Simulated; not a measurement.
A series of calculations on HfS

Part 1: Relaxation

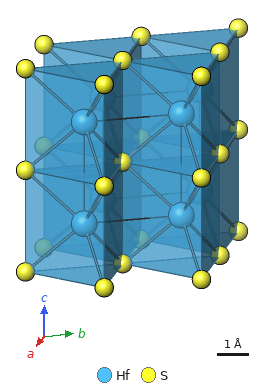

This is the input geometry for a relaxation of a crystal of HfS (set up in P-6m2). Style: polyhedral. Shown: the cell of the calculation, slightly off an axis.

Level of theory: DFT PBEsol, scalar-relativistic, plane waves, PAW.

The input:
```yaml
crystal:
  lattice:
    - [3.3851959966, 0.0, 0.0]
    - [-1.6925979983, 2.9316657298, 0.0]
    - [0.0, 0.0, 3.42923596]
  atoms:
    - { symbol: Hf, position: [0.0, 0.0, 0.0] }
    - { symbol: S, position: [0.66666667, 0.33333333, 0.5] }
basis:
  ecutwfc: 420
kpoints:
  mp_grid: { grid: [12, 12, 12] }
hamiltonian:
  xc: pbesol
scf:
  occupations: { method: gaussian, width: 0.1 }
output:
  forces: true
  stress: true
  eigenvalues: true
relax:
  adjacent_minimum: "off"
  f_tol: 0.005
  max_steps: 80
  cell: { stress_tol: 0.05 }
```

Run as
```bash
dft run input.yaml --threads 1 --pin off --max-ram 2560MiB --backend cpu --events-out ev --progress --plain --runs-dir out
```

### Predict the outcome.

The atoms keep their places relative to the cell (all moves are under 0.005 Å). The drawn cell changes as follows: a = b 3.385 → 3.358 Å (−0.8 %), c 3.429 → 3.407 Å (−0.6 %); the volume changes by −2.2 %. Among the contacts that change: Hf1–Hf1 3.385 → 3.358 Å, Hf1–Hf1 (another image) 3.429 → 3.407 Å, Hf1–S2 2.600 → 2.581 Å. The space group stays P-6m2 (No. 187). Over 3 accepted moves (4 points after the start) the energy falls by 4.2 meV per atom. All forces vanish by symmetry, so only the cell relaxes. Pressure: −3.49 GPa at the start and −0.01 GPa at the end. At 1 point the geometry stayed and the basis and grid were re-selected for the new cell (energy shift of 0.1 meV per atom at most each time).

Part 2: Relaxation

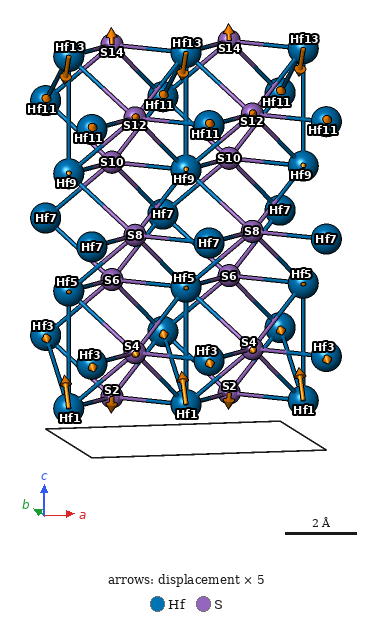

This is a relaxation of a slab of composition HfS (cut from the P-6m2 phase). The starting structure is drawn; orange arrows show the displacements, 5 times their true length.

The picture is a ball-and-stick view of the 2 × 1 repeat of the cell, outlined in the plane, without the vacuum, seen slightly off an axis.

Case: (1 1 0) slab, atoms relaxed. The slab is the (1 1 0) face of HfS.

The calculation used DFT PBEsol, scalar-relativistic, plane waves, PAW. Settings: plane-wave cutoff 420 eV; k-point mesh 10 × 6 × 1; occupations gaussian; smearing width 0.1 eV; no spin polarisation; dipole correction; atoms relaxed in a fixed cell; force threshold 0.02 eV/Å; at most 60 steps.

Which element moves most?

Hafnium: up to 0.21 Å, against 0.10 Å for sulfur.

What did the optimiser do to the structure, and how much energy did it gain?

The largest moves relative to the layer's centre, 0.21 Å, are those of Hf1 and Hf13. Hf1 goes at 32° to the normal (+c side). Largest moves by element: Hf 0.21 Å, S 0.10 Å. The cell doesn't change. Some distances before and after: Hf11–Hf13 3.358 → 3.108 Å, Hf1–Hf5 3.358 → 3.166 Å, Hf1–S4 2.581 → 2.524 Å, Hf13–S14 2.581 → 2.529 Å. Among the angles between lasting bonds that change: S2–Hf1–S4 135.9° → 147.7°, S2–Hf1–Hf5 90.0° → 98.0°, Hf1–S2–Hf3 135.9° → 128.3°. After 3 geometry steps the energy has fallen by 0.350 eV per cell of the calculation. Largest force component: 1.1 eV/Å at the start, 0.012 eV/Å at the end.

Part 3: A change

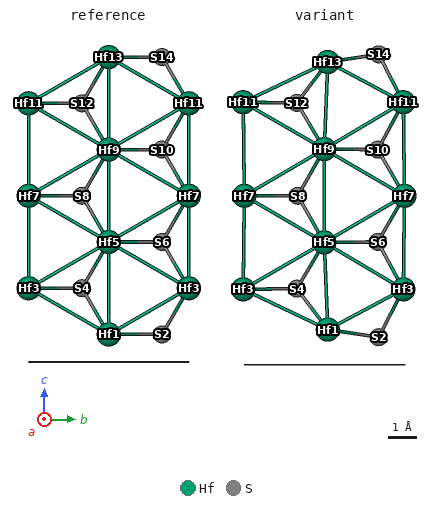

Left: a (1 1 0) slab of HfS as cut from the relaxed bulk. Right: the same structure after one change, at the same scale. The picture is a ball-and-stick view of the 2 × 1 repeat of the cell, outlined in the plane, without the vacuum, seen along the a axis.

The calculation used DFT PBEsol, scalar-relativistic, plane waves, PAW. Settings: plane-wave cutoff 420 eV; occupations gaussian; smearing width 0.1 eV; no spin polarisation. The k-mesh is chosen for each cell (10×6×20, 10×6×1).

The atoms of the slab are relaxed at the bulk's in-plane cell.

How do the computed properties respond?

The surface energy (mean of the two faces) falls from 2.26 to 2.12 J/m². The top spacing, between the HfS and HfS planes, goes from 1.68 to 1.61 Å (−4.0 %), the bottom one (HfS to HfS) from 1.68 to 1.61 Å (−4.0 %). The top plane rumples by 0.28 Å. The work function of the top face goes from 3.92 to 3.73 eV. The cell stays as it was. The largest moves relative to the layer's centre, 0.21 Å, are those of Hf1 and Hf13. Hf1 goes at 32° to the normal (+c side). By element the largest moves are Hf 0.21 Å, S 0.10 Å. Among the bonded contacts that change: Hf–Hf 3.358 → 3.108 to 3.403 Å, Hf–S 2.581 → 2.524 to 2.595 Å.

Wall-clock times, where recorded: PBEsol cell relaxation (2 atoms), 46 s on one thread of Arm Neoverse V1; PBEsol single point (2 runs, 2 to 14 atoms), 17 to 92 s each on one thread of Intel Xeon 6975P-C (Granite Rapids); PBEsol relaxation (14 atoms), 6.6 min on one thread of Intel Xeon 6975P-C (Granite Rapids). This isn't a like-for-like benchmark. The hosts were shared, so the times are rough. The program was a development build.
